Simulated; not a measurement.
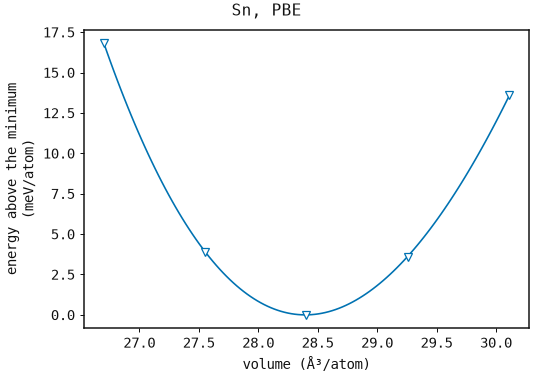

The plot gives the computed energy above the minimum against volume for Sn, space group I4_1/amd (No. 141).

Starting cell:
```xyz
2
Lattice="-2.9643 2.9643 1.6163 2.9643 -2.9643 1.6163 2.9643 2.9643 -1.6163" Properties=species:S:1:pos:R:3 pbc="T T T"
Sn    0.0000    2.9643    0.8082
Sn    0.0000    0.0000    0.0000
```

Calculation: third-order Birch-Murnaghan fit to density functional energies at scaled volumes of the given relaxed cell, shape and atoms relaxed at each volume (as far as symmetry leaves them free); energies count from the fitted minimum; plane waves with PAW datasets, Γ-centred k mesh. Level: PBE, no spin polarisation.

- wave cutoff: 420 eV
- k mesh: 14×14×14
- occupations: Gaussian
- smearing width: 0.1 eV

From this curve and the settings, what does the calculation give for the pressure at the same points?

The pressure falls from 3.41 GPa at volume 26.702 Å³/atom to −2.38 GPa at 30.111 Å³/atom, and changes sign near 28.41 Å³/atom.

| volume (Å³/atom) | pressure (GPa) |
| --- | --- |
| 26.702 | 3.41 |
| 27.554 | 1.55 |
| 28.406 | 0.00 |
| 29.258 | −1.29 |
| 30.111 | −2.38 |

Wall time of the runs with 2 atoms in the input, where recorded: PBE fixed-volume relaxation (4 runs), 12 to 13 s each on one thread of AMD EPYC 9R45 (Zen 5); PBE cell relaxation, 90 s on one thread of Intel Xeon Platinum 8259CL (Skylake/Cascade Lake). This isn't a like-for-like benchmark. The hosts were shared, so the times are rough. The program was a development build.
